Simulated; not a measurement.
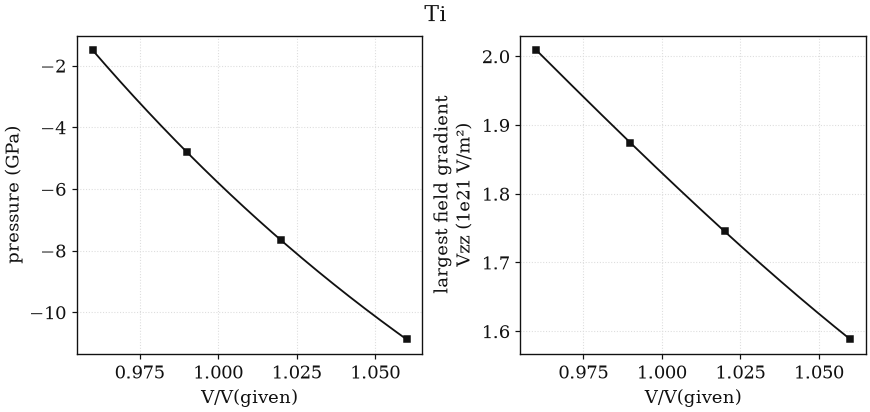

Method: periodic Kohn-Sham DFT of a crystal at fixed atoms, scaled to the stated factor times the given cell; pressure positive in compression. Level: PBEsol.

method frozen-core PAW; relativity scalar; k mesh 13×13×7; occupations Fermi–Dirac; smearing width 0.08 eV; wave cutoff 420 eV; PAW set soft_2.

Cell as given: a = 2.950 Å, b = 2.950 Å, c = 4.686 Å, α = 90.00°, β = 90.00°, γ = 120.00°; 2 atoms.

Figure. Pressure and largest field gradient Vzz against V/V(given) for Ti, space group P6_3/mmc (No. 194).

V(given) is 17.66 Å³/atom.

The pressure falls from −1.496 GPa at V/V(given) 0.96 to −10.882 GPa at 1.06. The largest field gradient Vzz falls from 2.009 1e21 V/m² at V/V(given) 0.96 to 1.588 1e21 V/m² at 1.06.

Keep in mind: PAW files made with PBE; no gap: field gradients move with the k mesh; the volumes run don't bracket the minimum of the energy, so any equilibrium value is extrapolated; the atomic fractions, and in a volume scan the shape, are frozen while scaling, which makes layered, chain and framework solids too stiff.

Cost: 4 timed runs behind this (inputs of 2 atoms) took 2.4 to 3.5 s of wall time each, on one thread of Arm Neoverse V1 or Intel Xeon 6975P-C (Granite Rapids). The hosts were shared, so the times are rough. The program was a development build.
